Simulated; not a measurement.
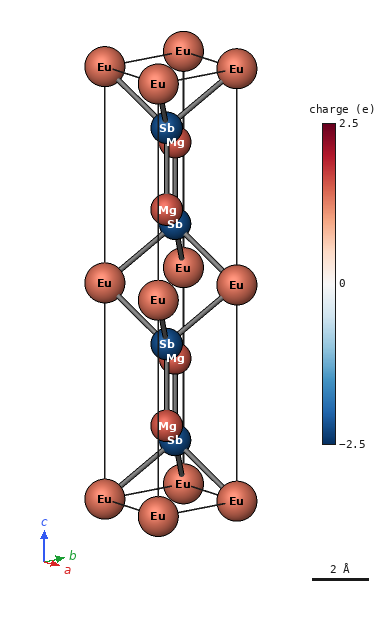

An orthographic ball-and-stick view of the structure, slightly off an axis. The wireframe shows the simulation cell. The atoms of this EuMg₂Sb₂ cell are coloured by their Bader charge.

Theory: DFT, PAW plane waves, r2SCAN+U. Numerical settings: a 500 eV plane-wave basis, 6×6×2 k-mesh, Methfessel-Paxton smearing of 0.023 eV, U_eff = 4.71 eV on Eu f, collinear spins. The state is ferromagnetic.

### Summarise the charge transfer.

Most positive: Mg; most negative: Sb. Charges: about Eu +1.4 e; Mg +1.6 e; Sb -2.2 e.

The geometry is that of a structure as deposited in the Crystallography Open Database, scaled to 104.1 % of the listed volume, without relaxation. It was run through an electronic-structure code as a DFT input.

Run time: the run behind this (10 atoms in its input) took 2.4 min of wall time on 2 threads (processor not recorded). The program was a development build.
